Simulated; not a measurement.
NiO

```
Ni O
1.0
     4.18769    0.00000    0.00000
     0.00000    4.18769    0.00000
     0.00000    0.00000    4.18769
Ni O
4 4
Direct
  0.00000 0.00000 0.00000
  0.50000 0.50000 0.00000
  0.50000 0.00000 0.50000
  0.00000 0.50000 0.50000
  0.50000 0.00000 0.00000
  0.00000 0.50000 0.00000
  0.00000 0.00000 0.50000
  0.50000 0.50000 0.50000
```

Space group Fm-3m; spin-polarised.

Method: DFT PBE+D3(BJ), scalar-relativistic, plane waves, PAW.

> What will maps of the valence pseudo-density, electron localisation function and spin density show?

Ni–O (2.09 Å): ρ is about 0.44 e/Å³ halfway; the ELF peaks at about 0.80 in the valence shell of O, 0.6 Å from its nucleus, and is about 0.15 at the midpoint; no shared electron pair shows on this line.
The largest spin moments sit on Ni: +1.4 μB (×4) in one cell of 8 atoms, with smaller moments on O (up to +0.28 μB): parallel main moments, as they must be, since the calculation's own cell holds one magnetic site. The cell of the calculation (2 atoms) carries 1.8 μB of net spin moment.

> Does the calculation make it a metal, or give it a gap?

It has no gap at the Fermi level in this calculation; for some compounds with open d or f shells that is a failure of the functional, or of the magnetic order tried, and not a property.

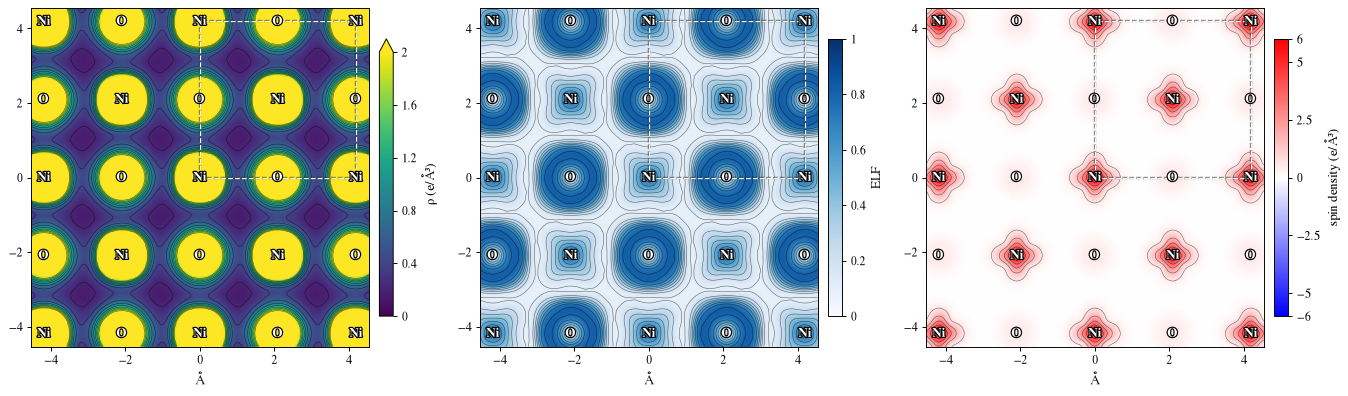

Computed valence pseudo-density, electron localisation function and spin density on the (100) plane of the conventional cell, in this order. 

The density is the valence pseudo-density of a PAW calculation; it isn't the true density close to the nuclei.

Time and hardware: a run of the PBE+D3(BJ) cell relaxation behind this (2 atoms in its input) took 84 s of wall time on one thread of Arm Neoverse V1. Command: `dft run input.yaml --threads 1 --pin off --max-ram 2560MiB --backend cpu --events-out ev --progress --plain --runs-dir out`. The host was shared, and the program was a development build.
